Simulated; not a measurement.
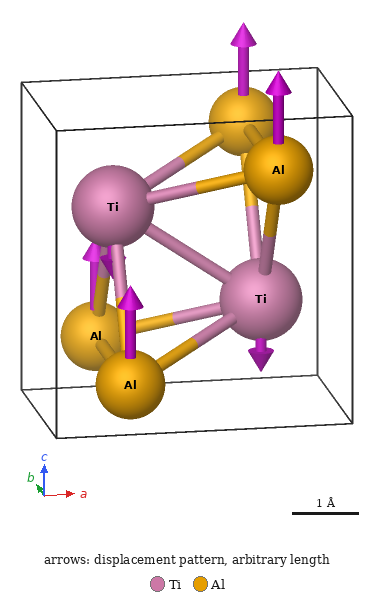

One vibrational mode of a crystal of TiAl at the zone centre. Displacements are drawn as purple arrows; their common scale and sign are arbitrary. Style: ball-and-stick. Shown: the cell of the calculation, slightly off an axis.

These are results of DFT PBE, scalar-relativistic, plane waves, PAW, not measurements. (plane-wave cutoff 420 eV; k-point mesh 10 × 16 × 10; occupations fermi dirac; smearing width 0.15 eV; no spin polarisation)

The frequencies depend somewhat on the k-mesh and the smearing.

> Give the symmetry, activity and frequency of this mode.

This is the B₁u mode at 38.4 meV, optical level 8 of 9, counted from below, infrared-active by symmetry. The Al sublattice moves against the Ti sublattice, along c; the kinetic energy is shared as Al 64 %, Ti 36 %. In this calculation the crystal has no gap, so free carriers would screen its infrared response.

Timing: the PBE phonon run behind this took 3.7 min (wall time) on one thread of Intel Xeon at 2.7 GHz, with a peak memory of 1.7 GiB. The host was shared with other jobs. The program was a development build.
